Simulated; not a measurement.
System: HfO2, space group Pnma (No. 62), 12 atoms in the cell. The cell is scaled at fixed shape and fractional positions. At 10.04 Å³/atom, a = 5.56 Å, b = 3.33 Å, c = 6.50 Å, α = 90.00°, β = 90.00°, γ = 90.00°. PBE, built-in PAW, no spin polarisation, no spin-orbit coupling, 5×8×4 k mesh, 420 eV cutoff.

At 10.04 Å³/atom the lowest conduction levels at the points plotted lie 3.46 eV (Γ), 4.31 eV (Z), 5.11 eV (U) and 5.17 eV (X) above the valence top at Γ.

Q: How does each level move from 9.44 Å³/atom to 10.64 Å³/atom?

A: Γ falls by 0.25 eV, Z falls by 0.44 eV, U falls by 0.56 eV and X falls by 0.63 eV. Straight lines against ln V have slopes of −2.1 eV at Γ, −3.7 eV at Z, −4.6 eV at U and −5.2 eV at X. The lowest is the one at Γ, over the whole range, so among these points the gap stays direct.

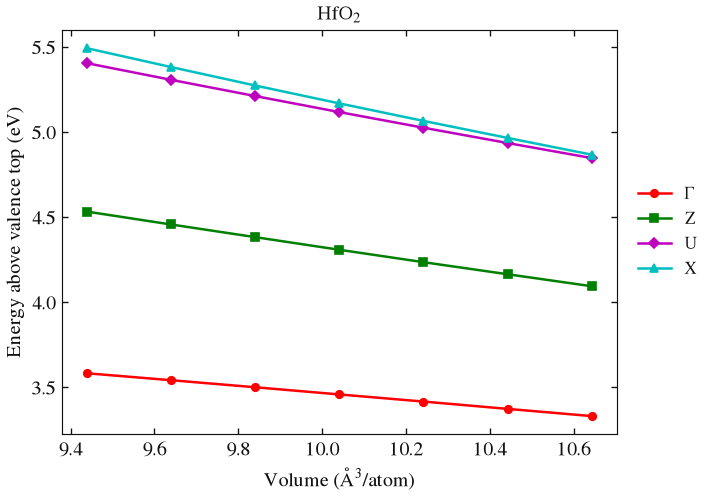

Lowest conduction level at each named k point, counted from the valence-band top at Γ. In reduced coordinates of the cell that was run, Z is (0, 0, −0.5), U is (0, −0.5, −0.5) and X is (0, −0.5, 0).

| volume | Γ (eV) | Z (eV) | U (eV) | X (eV) |
| --- | --- | --- | --- | --- |
| 9.44 Å³/atom | 3.58 | 4.53 | 5.40 | 5.49 |
| 9.64 Å³/atom | 3.54 | 4.45 | 5.30 | 5.38 |
| 9.84 Å³/atom | 3.50 | 4.38 | 5.21 | 5.27 |
| 10.04 Å³/atom | 3.46 | 4.31 | 5.11 | 5.17 |
| 10.24 Å³/atom | 3.41 | 4.23 | 5.02 | 5.06 |
| 10.44 Å³/atom | 3.37 | 4.16 | 4.93 | 4.96 |
| 10.64 Å³/atom | 3.33 | 4.09 | 4.84 | 4.86 |

Spin-orbit coupling is left out, which matters for Hf. LDA, GGA and most meta-GGA functionals understate gaps. The usual form of HfO2 is monoclinic. A mesh with an odd division misses points of the zone boundary, where a smaller gap can lie.

Cost: 7 timed runs behind this (PBE single point; inputs of 12 atoms) needed 9.3 to 13 s of wall time each (median 11 s), on 4 threads of Arm Neoverse V1. Launch command: `dft run input.yaml --threads 4 --pin off --max-ram 11264MiB --backend cpu --events-out ev --progress --plain --runs-dir out`. The hosts were shared, and the program was a development build.
